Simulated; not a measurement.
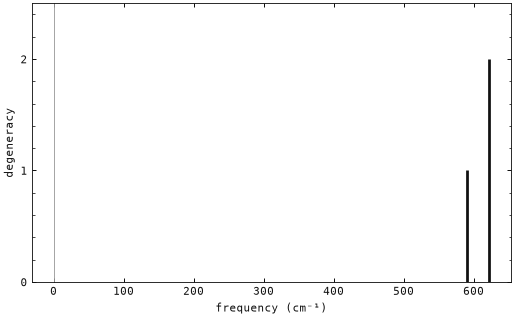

Plotted: zone-centre optical phonon frequencies (the three acoustic modes are left out).

Calculation: harmonic phonon frequencies at the zone centre with atoms at rest in the given cell, without the long-range term of polar modes, the three translations left out, imaginary frequencies are negative; plane waves with PAW datasets, Γ-centred k mesh. Level: PBEsol, no spin polarisation.

Question: For which of these solids was it computed?
A. CaH₂O₂, P-3m1 (No. 164), 10.5 Å³/atom
B. WC, P-6m2 (No. 187), 10.3 Å³/atom
C. MgBr₂, P-3m1 (No. 164), 27.8 Å³/atom

Answer: B, WC: modes from 590.8 to 622.3 cm⁻¹. The others give: MgBr₂, modes from 91.2 to 306.5 cm⁻¹; CaH₂O₂, modes from 248.0 to 3658.3 cm⁻¹.

For WC, limits of the calculation: metal sensitive to the k mesh.

Timing: 3 timed runs behind this (PBEsol phonon) took 46 s to 7.6 min of wall time each, on 1 to 2 threads of various Intel Xeon processors. The hosts were shared, so the times are rough. The program was a development build.
